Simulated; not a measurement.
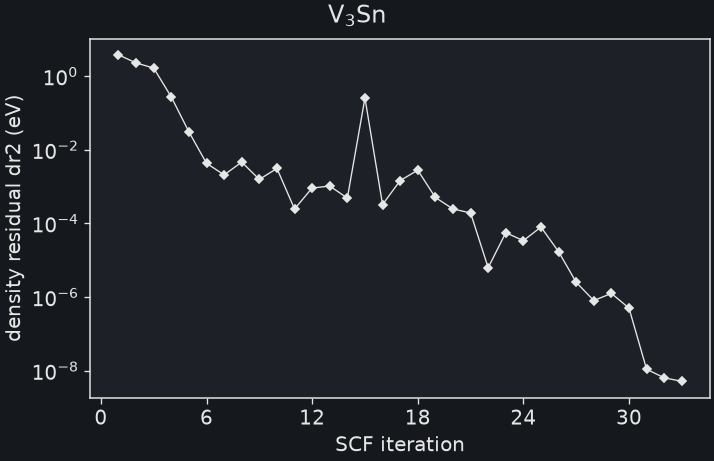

The plot shows the SCF iterations of a calculation: density residual dr2. dr2 is the charge part; the magnetisation has a residual of its own.

V₃Sn (P6_3/mmc, 8 atoms in the cell); DFT, PBE, PAW, plane waves, scalar-relativistic; cutoff 420 eV, 5×5×5 k-mesh, Fermi–Dirac smearing of 0.05 eV, collinear spins.
Setting under test: opposed moments ↑↑↓↑↑↓, no search for lower states.

Was self-consistency reached?

The run converged; it took 33 iterations. The residual falls unevenly and jumps up by a factor of two or more 6 times on the way down, most sharply at step 15 (by about 3 orders of magnitude). The program keeps the magnetisation out of the quasi-Newton mixer until iteration 13 and then restarts the mixer with it. The program put off closing at iteration 31, as the moment had not settled.

Read the residual at the first and at the last step drawn.

It starts near 4 and ends near 5 × 10⁻⁹ eV.

Time and hardware: the run behind this (8 atoms in its input) needed 26 s (wall time) on 2 threads (processor not recorded). The program was a development build.
